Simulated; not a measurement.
## Geometry relaxation of Al₇In₉Sb₁₆ (part 3 of 3)

The same run, continued: Al₇In₉Sb₁₆ (defect cell, 32 atoms in the cell); DFT PBE, scalar-relativistic, plane waves, PAW, no spin polarisation; cutoff 420 eV, 2×2×2 k-mesh, Gaussian smearing of 0.02 eV. The structure derives from a Materials Project entry. It belongs to a series of runs on one base structure; here: In on a Al site (a), charge +0, atoms relaxed at the host's cell.

### Trajectory as extended XYZ (Å, eV, eV/Å), 4 frames, from step=1 to step=4
```
32
Lattice="0.0000 9.0766 6.4307 9.0766 0.0000 -6.4307 -9.0766 0.0000 -6.4307" Properties=species:S:1:pos:R:3:forces:R:3 step=1 energy=-157899.03504
In   -4.5383    0.0000   -6.4307    0.0000   0.0000   0.0000
Al    4.5383    4.5383   -6.4307    0.0000   0.0021   0.0107
Al    0.0000    0.0000   -6.4307   -0.0021   0.0000  -0.0107
Al   -9.0766    0.0000   -6.4307    0.0021   0.0000  -0.0107
Al    0.0000    4.5383   -6.4307    0.0000   0.0000   0.0000
Al    0.0000    4.5383    0.0000    0.0000   0.0000   0.0000
Al    4.5383    0.0000   -6.4307    0.0000   0.0000   0.0000
Al   -4.5383    4.5383   -6.4307    0.0000  -0.0021   0.0107
In   -2.2692    2.2692   -3.2154   -0.0057   0.0099   0.0019
In   -2.2692    6.8075    3.2154   -0.0057  -0.0099   0.0019
In    2.2692    2.2692   -3.2154   -0.0099  -0.0057  -0.0019
In   -6.8075    2.2692   -3.2154    0.0057   0.0099   0.0019
In    2.2692    6.8075   -3.2154    0.0057  -0.0099   0.0019
In    2.2692    6.8075    3.2154   -0.0099   0.0057  -0.0019
In    6.8075    2.2692   -3.2154    0.0099  -0.0057  -0.0019
In   -2.2692    6.8075   -3.2154    0.0099   0.0057  -0.0019
Sb    0.0000    2.2692   -4.9363   -0.0025   0.0010   0.0020
Sb    0.0000    6.8075    1.4944   -0.0025  -0.0010   0.0020
Sb    4.5383    2.2692   -4.9363    0.0000  -0.0052   0.0064
Sb   -4.5383    2.2692   -4.9363    0.0000   0.8821   0.5911
Sb   -4.5383    6.8075    1.4944    0.0000  -0.8821   0.5911
Sb    4.5383    6.8075    1.4944    0.0000   0.0052   0.0064
Sb    0.0000    2.2692    1.4944    0.0025   0.0010   0.0020
Sb    0.0000    6.8075   -4.9363    0.0025  -0.0010   0.0020
Sb    6.8075    0.0000   -7.9251   -0.0052   0.0000  -0.0064
Sb   -2.2692    4.5383   -7.9251    0.0010  -0.0025  -0.0020
Sb   -6.8075    0.0000   -7.9251   -0.8821   0.0000  -0.5911
Sb    2.2692    0.0000   -7.9251    0.0052   0.0000  -0.0064
Sb    2.2692    4.5383   -1.4944   -0.0010  -0.0025  -0.0020
Sb    2.2692    4.5383   -7.9251   -0.0010   0.0025  -0.0020
Sb   -2.2692    0.0000   -7.9251    0.8821   0.0000  -0.5911
Sb   -2.2692    4.5383   -1.4944    0.0010   0.0025  -0.0020
32
Lattice="0.0000 9.0766 6.4307 9.0766 0.0000 -6.4307 -9.0766 0.0000 -6.4307" Properties=species:S:1:pos:R:3:forces:R:3 step=2 energy=-157899.23259
In   -4.5383    0.0000   -6.4307    0.0000   0.0000   0.0000
Al    4.5383    4.5079   -6.4374    0.0000  -0.0824  -0.0159
Al    0.0304    0.0000   -6.4240    0.0824   0.0000   0.0159
Al   -9.1070    0.0000   -6.4240   -0.0824   0.0000   0.0159
Al    0.0000    4.5383   -6.4307    0.0000   0.0000   0.0000
Al    0.0000    4.5383    0.0000    0.0000   0.0000   0.0000
Al    4.5383    0.0000   -6.4307    0.0000   0.0000   0.0000
Al   -4.5383    4.5687   -6.4374    0.0000   0.0824  -0.0159
In   -2.2521    2.2791   -3.1971    0.0950  -0.0028   0.0580
In   -2.2521    6.7975    3.2336    0.0950   0.0028   0.0580
In    2.2592    2.2862   -3.2336    0.0028   0.0950  -0.0580
In   -6.8245    2.2791   -3.1971   -0.0950  -0.0028   0.0580
In    2.2521    6.7975   -3.1971   -0.0950   0.0028   0.0580
In    2.2592    6.7905    3.1971    0.0028  -0.0950  -0.0580
In    6.8174    2.2862   -3.2336   -0.0028   0.0950  -0.0580
In   -2.2592    6.7905   -3.2336   -0.0028  -0.0950  -0.0580
Sb   -0.0032    2.2713   -4.9388   -0.0368   0.0480  -0.0659
Sb   -0.0032    6.8053    1.4919   -0.0368  -0.0480  -0.0659
Sb    4.5383    2.2615   -4.9330    0.0000  -0.0839  -0.0282
Sb   -4.5383    2.4314   -4.8219    0.0000  -0.3532  -0.3007
Sb   -4.5383    6.6452    1.6088    0.0000   0.3532  -0.3007
Sb    4.5383    6.8152    1.4977    0.0000   0.0839  -0.0282
Sb    0.0032    2.2713    1.4919    0.0368   0.0480  -0.0659
Sb    0.0032    6.8053   -4.9388    0.0368  -0.0480  -0.0659
Sb    6.7998    0.0000   -7.9284   -0.0839   0.0000   0.0282
Sb   -2.2670    4.5351   -7.9226    0.0480  -0.0368   0.0659
Sb   -6.9697    0.0000   -8.0395    0.3532   0.0000   0.3007
Sb    2.2769    0.0000   -7.9284    0.0839   0.0000   0.0282
Sb    2.2670    4.5351   -1.4919   -0.0480  -0.0368   0.0659
Sb    2.2670    4.5415   -7.9226   -0.0480   0.0368   0.0659
Sb   -2.1069    0.0000   -8.0395   -0.3532   0.0000   0.3007
Sb   -2.2670    4.5415   -1.4919    0.0480   0.0368   0.0659
32
Lattice="0.0000 9.0766 6.4307 9.0766 0.0000 -6.4307 -9.0766 0.0000 -6.4307" Properties=species:S:1:pos:R:3:forces:R:3 step=3 energy=-157899.30061
In   -4.5383    0.0000   -6.4307    0.0000   0.0000   0.0000
Al    4.5383    4.4996   -6.4228    0.0000   0.0232   0.0096
Al    0.0387    0.0000   -6.4386   -0.0232   0.0000  -0.0096
Al   -9.1153    0.0000   -6.4386    0.0232   0.0000  -0.0096
Al    0.0000    4.5383   -6.4307    0.0000   0.0000   0.0000
Al    0.0000    4.5383    0.0000    0.0000   0.0000   0.0000
Al    4.5383    0.0000   -6.4307    0.0000   0.0000   0.0000
Al   -4.5383    4.5770   -6.4228    0.0000  -0.0232   0.0096
In   -2.2481    2.2865   -3.1939   -0.0122   0.0085  -0.0058
In   -2.2481    6.7901    3.2369   -0.0122  -0.0085  -0.0058
In    2.2518    2.2902   -3.2369   -0.0085  -0.0122   0.0058
In   -6.8285    2.2865   -3.1939    0.0122   0.0085  -0.0058
In    2.2481    6.7901   -3.1939    0.0122  -0.0085  -0.0058
In    2.2518    6.7864    3.1939   -0.0085   0.0122   0.0058
In    6.8249    2.2902   -3.2369    0.0085  -0.0122   0.0058
In   -2.2518    6.7864   -3.2369    0.0085   0.0122   0.0058
Sb   -0.0100    2.2711   -4.9513    0.0109   0.0114   0.0129
Sb   -0.0100    6.8055    1.4794    0.0109  -0.0114   0.0129
Sb    4.5383    2.2490   -4.9274    0.0000   0.0001  -0.0080
Sb   -4.5383    2.3743   -4.8612    0.0000   0.0455   0.0138
Sb   -4.5383    6.7023    1.5695    0.0000  -0.0455   0.0138
Sb    4.5383    6.8277    1.5033    0.0000  -0.0001  -0.0080
Sb    0.0100    2.2711    1.4794   -0.0109   0.0114   0.0129
Sb    0.0100    6.8055   -4.9513   -0.0109  -0.0114   0.0129
Sb    6.7873    0.0000   -7.9340    0.0001   0.0000   0.0080
Sb   -2.2672    4.5284   -7.9101    0.0114   0.0109  -0.0129
Sb   -6.9126    0.0000   -8.0003   -0.0455   0.0000  -0.0138
Sb    2.2893    0.0000   -7.9340   -0.0001   0.0000   0.0080
Sb    2.2672    4.5284   -1.4794   -0.0114   0.0109  -0.0129
Sb    2.2672    4.5483   -7.9101   -0.0114  -0.0109  -0.0129
Sb   -2.1640    0.0000   -8.0003    0.0455   0.0000  -0.0138
Sb   -2.2672    4.5483   -1.4794    0.0114  -0.0109  -0.0129
32
Lattice="0.0000 9.0766 6.4307 9.0766 0.0000 -6.4307 -9.0766 0.0000 -6.4307" Properties=species:S:1:pos:R:3:forces:R:3 step=4 energy=-157899.30157
In   -4.5383    0.0000   -6.4307    0.0000   0.0000   0.0000
Al    4.5383    4.5011   -6.4258    0.0000  -0.0013  -0.0042
Al    0.0372    0.0000   -6.4356    0.0013   0.0000   0.0042
Al   -9.1138    0.0000   -6.4356   -0.0013   0.0000   0.0042
Al    0.0000    4.5383   -6.4307    0.0000   0.0000   0.0000
Al    0.0000    4.5383    0.0000    0.0000   0.0000   0.0000
Al    4.5383    0.0000   -6.4307    0.0000   0.0000   0.0000
Al   -4.5383    4.5755   -6.4258    0.0000   0.0013  -0.0042
In   -2.2501    2.2859   -3.1951    0.0003   0.0011   0.0001
In   -2.2501    6.7908    3.2356    0.0003  -0.0011   0.0001
In    2.2525    2.2883   -3.2356   -0.0011   0.0003  -0.0001
In   -6.8266    2.2859   -3.1951   -0.0003   0.0011   0.0001
In    2.2501    6.7908   -3.1951   -0.0003  -0.0011   0.0001
In    2.2525    6.7884    3.1951   -0.0011  -0.0003  -0.0001
In    6.8242    2.2883   -3.2356    0.0011   0.0003  -0.0001
In   -2.2525    6.7884   -3.2356    0.0011  -0.0003  -0.0001
Sb   -0.0086    2.2731   -4.9486    0.0004  -0.0006  -0.0009
Sb   -0.0086    6.8035    1.4821    0.0004   0.0006  -0.0009
Sb    4.5383    2.2497   -4.9290    0.0000  -0.0004   0.0007
Sb   -4.5383    2.3801   -4.8614    0.0000   0.0007   0.0018
Sb   -4.5383    6.6965    1.5693    0.0000  -0.0007   0.0018
Sb    4.5383    6.8270    1.5017    0.0000   0.0004   0.0007
Sb    0.0086    2.2731    1.4821   -0.0004  -0.0006  -0.0009
Sb    0.0086    6.8035   -4.9486   -0.0004   0.0006  -0.0009
Sb    6.7880    0.0000   -7.9324   -0.0004   0.0000  -0.0007
Sb   -2.2652    4.5297   -7.9128   -0.0006   0.0004   0.0009
Sb   -6.9185    0.0000   -8.0001   -0.0007   0.0000  -0.0018
Sb    2.2886    0.0000   -7.9324    0.0004   0.0000  -0.0007
Sb    2.2652    4.5297   -1.4821    0.0006   0.0004   0.0009
Sb    2.2652    4.5469   -7.9128    0.0006  -0.0004   0.0009
Sb   -2.1582    0.0000   -8.0001    0.0007   0.0000  -0.0018
Sb   -2.2652    4.5469   -1.4821   -0.0006  -0.0004   0.0009
```

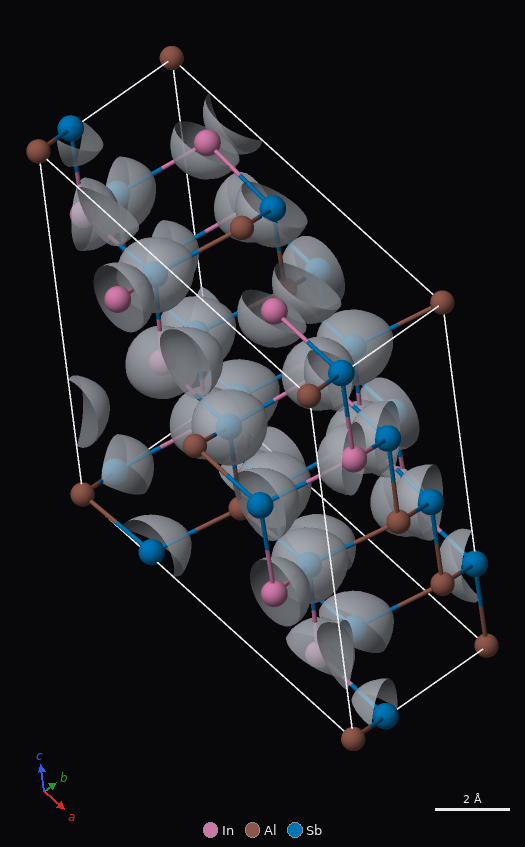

Fig. 1: Isosurface of the valence electron density at 0.5 e/Å³ (grey), seen slightly off an axis. Sticks mark near contacts. The outline is the calculation cell. At this value the density breaks into separate islands; it holds about 70 % of the electrons treated as valence (semicore included). It is pinched off along the Al–Sb (2.70 Å) and In–Sb (2.83 Å) contacts. On the grid the lowest density along these lines, outside the cores, is 0.3 e/Å³ (Al–Sb, 2.70 Å) and 0.34 e/Å³ (In–Sb, 2.83 Å). The plotted fields are those of the smooth pseudo-waves, so they aren't physical inside the PAW spheres.

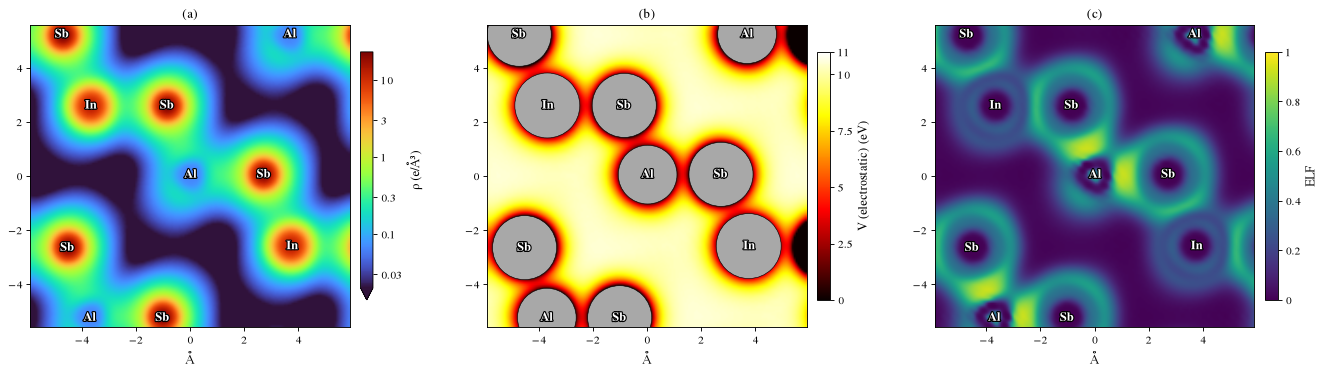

Fig. 2: (a) valence pseudo-density; (b) electrostatic potential (local pseudopotential plus Hartree) felt by an electron; (c) electron localisation function on the (001) plane of the calculation cell. Grey discs, where drawn, cover atomic cores. Al–Sb (2.70 Å): ρ is about 0.39 e/Å³ halfway; the ELF peaks at about 0.90 between the atoms, as expected for localised, shared-pair bonding. In–Sb (2.85 Å): the density is about 0.34 e/Å³ at the midpoint; the ELF peaks at about 0.65 between the atoms. Away from the nuclei the density in this plane falls to 0.008 e/Å³ at its lowest. Outside the cores the potential energy rises away from the atoms and is highest about 2.8 Å from the nearest atoms; outside the discs it spans about 10 eV, and its zero is arbitrary.

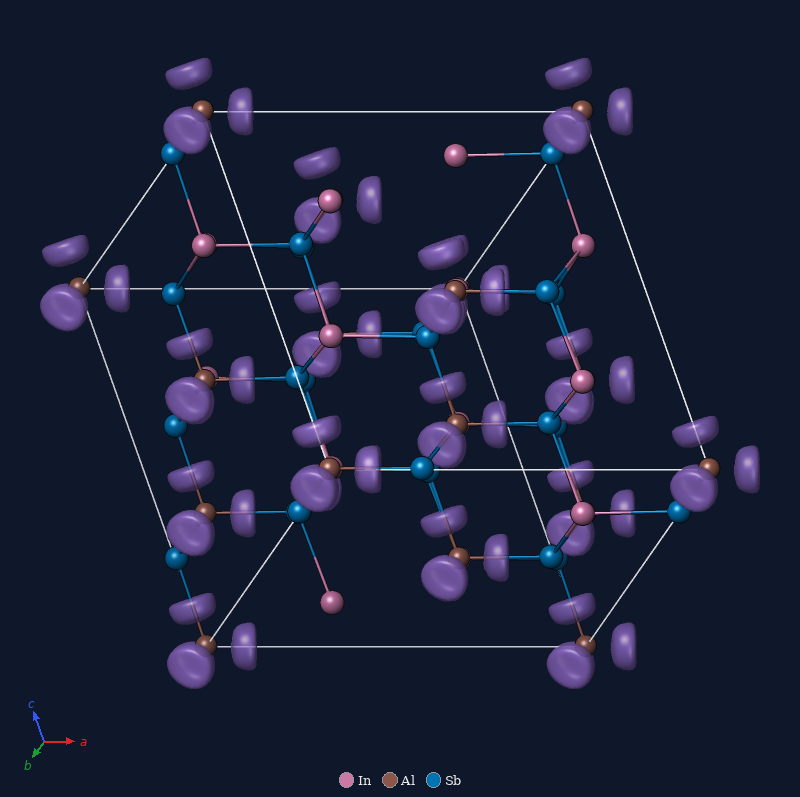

Fig. 3: Isosurface of the electron localisation function at 0.75 (purple), seen at an oblique angle. Core shells and regions of very low density are left out. Sticks mark near contacts. The outline is the calculation cell. The ELF exceeds this value in 28 regions between bonded Al–Sb atoms (shared pairs), counted in one cell of 32 atoms. Along the contacts the grid gives the following. Al–Sb (2.70 Å): the ELF peaks at about 0.90 between the atoms (a covalent bond). In–Sb (2.83 Å): the ELF peaks at about 0.65 between the atoms.

Run time: the PBE relaxation behind this (32 atoms in its input) took 89 s of wall time on 4 threads of Intel Xeon Platinum 8488C (Sapphire Rapids), with a peak memory of 3.4 GiB. Command: `dft run input.yaml --threads 4 --pin off --max-ram 10240MiB --backend cpu --events-out ev --progress --plain --runs-dir out`. The machine was shared with other jobs. The program was a development build.
